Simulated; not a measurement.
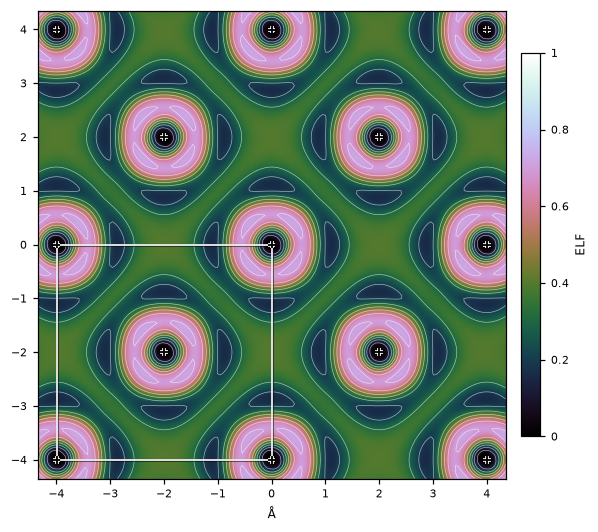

The ELF on a plane through atoms (crosses mark nuclei in the plane).

Theory: DFT PBEsol, scalar-relativistic, plane waves, PAW.

Candidates:
A. NbRu, a = 3.05 Å, b = 3.05 Å, c = 3.31 Å, α = 90.00°, β = 90.00°, γ = 90.00°. Space group P4/mmm; changed on purpose from its base cell (uniaxial strain along c, a, b and atoms relaxed: -2.0 %); computed without spin polarisation.
B. W, a = 4.00 Å, b = 4.00 Å, c = 4.00 Å, α = 90.00°, β = 90.00°, γ = 90.00°. Space group Fm-3m.
C. MnPt$_{3}$, a = 3.87 Å, b = 3.87 Å, c = 3.87 Å, α = 90.00°, β = 90.00°, γ = 90.00°. Space group Pm-3m; spin-polarised.

### Which candidate gave the map?

Candidate B: W on the (100) plane of the conventional cell, which holds W. W–W (2.83 Å): the ELF is about 0.35 at the midpoint.

Time and hardware: 3 timed runs behind this (PBEsol cell relaxation) took 9.3 s to 3.1 min of wall time each, on one thread of Arm Neoverse V1 or Intel Xeon Platinum 8259CL (Skylake/Cascade Lake). The hosts were shared, so the times are rough. The program was a development build.
